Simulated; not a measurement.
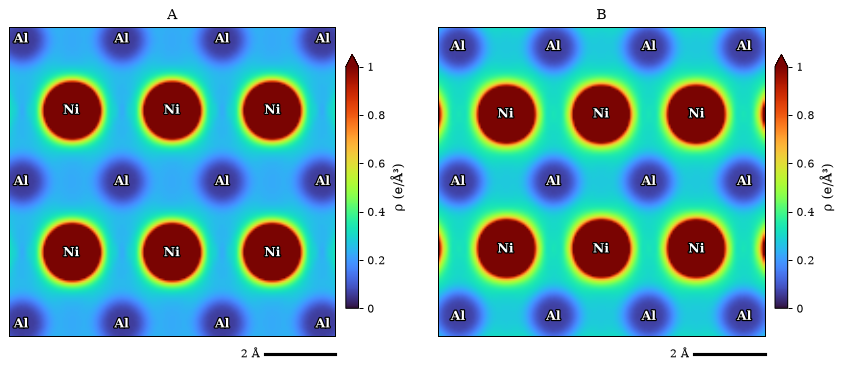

AlNi. The valence charge density (pseudo) of two cells that differ in size, on the (011̄) plane of each (indices in the axes of the calculation cell), at one length scale and on one colour scale: A has 11.7 Å³ an atom and B 10.0.

These are results of DFT r2SCAN, scalar-relativistic, plane waves, PAW, not measurements.

The density is the valence pseudo-density of a PAW calculation; it isn't the true density close to the nuclei.

### What changes from the larger cell to the smaller?

From the larger cell to the smaller, the shortest Al–Ni contact goes from 2.48 to 2.35 Å, and the density at its midpoint from 0.3 to 0.38 e/Å³; the pressure goes from 0.0 to 40 GPa.

Of two timed runs behind this, the shorter needed 62 s of wall time and the longer 2 min, on one thread of Arm Neoverse V2 or Intel Xeon Platinum 8488C (Sapphire Rapids). Shared hosts; development build.
